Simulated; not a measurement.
Consider Mo₁₃Se₂₈ (cell with a defect).

The calculation's input:

```
crystal:
  lattice:
    - [1.6383507048, -8.513119984, 0.0]
    - [-8.191753524, 2.8377066613, 0.0]
    - [0.0, 0.0, -12.7315167653]
  atoms:
    - { symbol: Mo, position: [0.329025705, 0.6636532464, 0.7497275305] }
    - { symbol: Mo, position: [0.0491559986, 0.8130070507, 0.7498351385] }
    - { symbol: Mo, position: [0.4782348779, 0.0932061068, 0.7500650714] }
    - { symbol: Mo, position: [0.1916387284, 0.239483569, 0.7499204151] }
    - { symbol: Mo, position: [0.9026027027, 0.3803162635, 0.749969318] }
    - { symbol: Mo, position: [0.7619400286, 0.9501622633, 0.7497671715] }
    - { symbol: Mo, position: [0.6665368925, 0.3331335828, 0.2498583831] }
    - { symbol: Mo, position: [0.3809094862, 0.4762492983, 0.2498925691] }
    - { symbol: Mo, position: [0.0951268191, 0.6190153897, 0.2499198463] }
    - { symbol: Mo, position: [0.5237549309, 0.9045399683, 0.2498469159] }
    - { symbol: Mo, position: [0.2382709052, 0.0476756299, 0.249860814] }
    - { symbol: Mo, position: [0.9523602851, 0.1904110358, 0.2498814189] }
    - { symbol: Mo, position: [0.8097211612, 0.7619264646, 0.2499261545] }
    - { symbol: Se, position: [0.6190818388, 0.5237840267, 0.381228855] }
    - { symbol: Se, position: [0.3330356416, 0.6662347859, 0.3816261124] }
    - { symbol: Se, position: [0.0476667258, 0.8098576851, 0.3816392474] }
    - { symbol: Se, position: [0.4766092473, 0.0952546285, 0.3816033378] }
    - { symbol: Se, position: [0.190658761, 0.2383840495, 0.3815074364] }
    - { symbol: Se, position: [0.9043148751, 0.3806945825, 0.3815461287] }
    - { symbol: Se, position: [0.7620241591, 0.9521488709, 0.3815356844] }
    - { symbol: Se, position: [0.6641632791, 0.3350675913, 0.8792402335] }
    - { symbol: Se, position: [0.3858236117, 0.4777213544, 0.8784166396] }
    - { symbol: Se, position: [0.0914999923, 0.6181238918, 0.8816896147] }
    - { symbol: Se, position: [0.5239645759, 0.9006984434, 0.8815881587] }
    - { symbol: Se, position: [0.2409551909, 0.0507309169, 0.8817569781] }
    - { symbol: Se, position: [0.9518244212, 0.1896814206, 0.8813851914] }
    - { symbol: Se, position: [0.8061059871, 0.7553711598, 0.8782743417] }
    - { symbol: Se, position: [0.6190968686, 0.523853642, 0.1185470223] }
    - { symbol: Se, position: [0.3329499622, 0.6661718032, 0.1181478629] }
    - { symbol: Se, position: [0.0475800403, 0.809787186, 0.1181660225] }
    - { symbol: Se, position: [0.4765883231, 0.0952472494, 0.1181266642] }
    - { symbol: Se, position: [0.1906577136, 0.2384116198, 0.118228979] }
    - { symbol: Se, position: [0.904402909, 0.3807352972, 0.1182576877] }
    - { symbol: Se, position: [0.7620830999, 0.9520910226, 0.1182492656] }
    - { symbol: Se, position: [0.663545579, 0.3366672005, 0.6219098697] }
    - { symbol: Se, position: [0.385070129, 0.4781062509, 0.620712191] }
    - { symbol: Se, position: [0.0911143028, 0.6180860881, 0.6180214466] }
    - { symbol: Se, position: [0.5238907155, 0.9012326984, 0.6181095478] }
    - { symbol: Se, position: [0.2411816894, 0.051019868, 0.6181729563] }
    - { symbol: Se, position: [0.9519282022, 0.1900705015, 0.6183894384] }
    - { symbol: Se, position: [0.807017133, 0.7567162983, 0.6208290066] }
  host:
    lattice:
      - [3.2767014096, 0.0, 0.0]
      - [-1.6383507048, 2.8377066613, 0.0]
      - [0.0, 0.0, 12.7315167653]
    atoms:
      - { symbol: Mo, position: [0.3333333333, 0.6666666667, 0.25] }
      - { symbol: Mo, position: [0.6666666667, 0.3333333333, 0.75] }
      - { symbol: Se, position: [0.3333333333, 0.6666666667, 0.6184947752] }
      - { symbol: Se, position: [0.6666666667, 0.3333333333, 0.1184947752] }
      - { symbol: Se, position: [0.3333333333, 0.6666666667, 0.8815052248] }
      - { symbol: Se, position: [0.6666666667, 0.3333333333, 0.3815052248] }
basis:
  ecutwfc: 420
  xc_grid: 2
kpoints:
  mp_grid: { grid: [2, 2, 2], shift: [0.0, 0.0, 0.0] }
hamiltonian:
  xc: pbe
  dispersion: d3bj
scf:
  occupations: { method: gaussian, width: 0.01 }
output:
  forces: true
  stress: false
  eigenvalues: true
  charged_corrections:
    defect_position: [0.61904762, 0.52380952, 0.75]
    epsilon: [[17.6174, 0.0, 0.0], [0.0, 17.6174, 0.0], [0.0, 0.0, 9.031]]
  write_density: true
  write_potential: true
  elf: true
  volumetric_format: npy
relax:
  adjacent_minimum: "off"
  f_tol: 0.025
  max_steps: 60
```

Run with:

```sh
dft run input.yaml --threads 8 --pin off --max-ram 22528MiB --backend cpu --events-out ev --progress --plain --runs-dir out
```

The fields are those of the run's last geometry, not of the input's.

Computed without spin polarisation.

Method: DFT PBE+D3(BJ), scalar-relativistic, plane waves, PAW.

Q: Predict the valence pseudo-density and electron localisation function between the atoms.

A: Mo–Se (2.54 Å): the density is about 0.52 e/Å³ at the midpoint; the ELF is about 0.50 at the midpoint.

Q: Does the calculation make it a metal, or give it a gap?

A: It has no gap at the Fermi level at this level of theory.

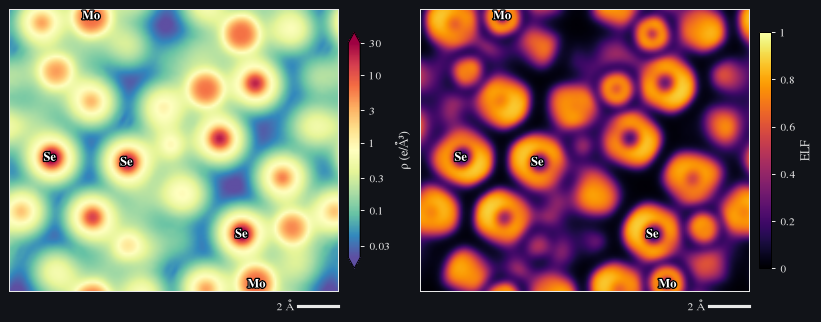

Computed valence pseudo-density and electron localisation function on the (111) plane of the calculation cell, in this order. Atoms just off the plane (Mo, 0.3 Å away and Se, 0.3 Å away) can leave unmarked features too.

Cost: a run of the PBE+D3(BJ) relaxation behind this (41 atoms in its input) needed 29 min (wall time) on 8 threads of Arm Neoverse V2, with a peak memory of 9.4 GiB. The machine was shared, and the program was a development build.
